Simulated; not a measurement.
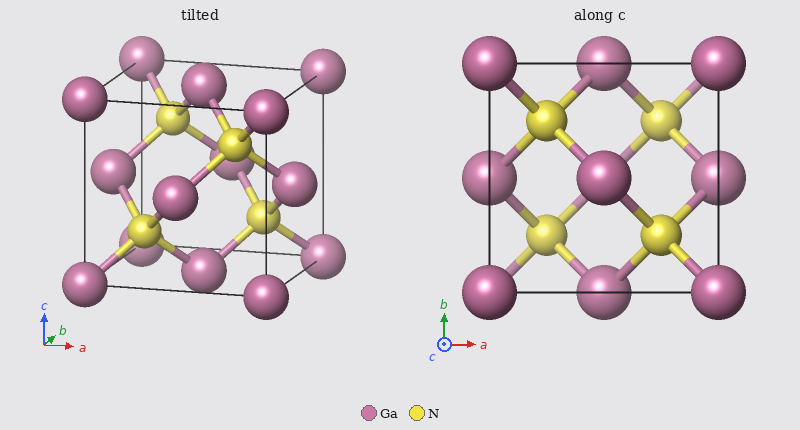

Figure: ball-and-stick view slightly off an axis and along the c axis. The frame is the conventional unit cell; atoms at its boundary are shown with their periodic copies.

GaN, zinc blende (sphalerite type), space group F-43m (No. 216), a = 4.474 Å, b = 4.474 Å, c = 4.474 Å, α = 90.00°, β = 90.00°, γ = 90.00°. The initial geometry was a structure listed in the Materials Project. The cell was then strained or its atoms displaced on purpose. The program was used for an electronic-structure calculation on it.

This one geometry was computed with an electronic-structure code (DFT, plane waves, PAW) at three levels of theory: PBE, HSE06 and r2SCAN. It was relaxed with r2SCAN and then strained.

Which level gives the highest pressure at this volume, and what does that say about its equilibrium volume?

Answer. Highest: PBE (9.6 GPa), which points to the largest equilibrium volume. Lowest, with the smallest volume: HSE06 (3.3 GPa) and r2SCAN (3.3 GPa). Levels within 0.5 GPa of each other can't be told apart.

How does the band gap change with the level of theory?

Answer. PBE: a gap of 1.86 eV, direct; r2SCAN: a gap of 2.28 eV, direct; HSE06: a gap of 3.12 eV, direct.

Collect the results in a table.

Answer.
| level | cutoff (eV) | k-mesh of the run's cell | gap (eV) | pressure (GPa) |
| --- | --- | --- | --- | --- |
| PBE | 420 | 10×10×10 | 1.86 | 9.6 |
| HSE06 | 420 | 6×6×6 | 3.12 | 3.3 |
| r2SCAN | 500 | 10×10×10 | 2.28 | 3.3 |

Gaps are taken on the k-mesh, the band path or extra points of each run.

Wall times with 2 atoms in the input: PBE single point, 1.2 s; r2SCAN single point, 2.3 s; HSE06 single point, 23 s. They ran on 4 threads of Arm Neoverse N1. Launch command: `dft run input.yaml --threads 4 --pin off --max-ram 3686MiB --backend cpu --events-out ev --progress --plain --runs-dir out`. Each time covers all that its run computed. The hosts were shared, so the times are rough. The program was a development build.
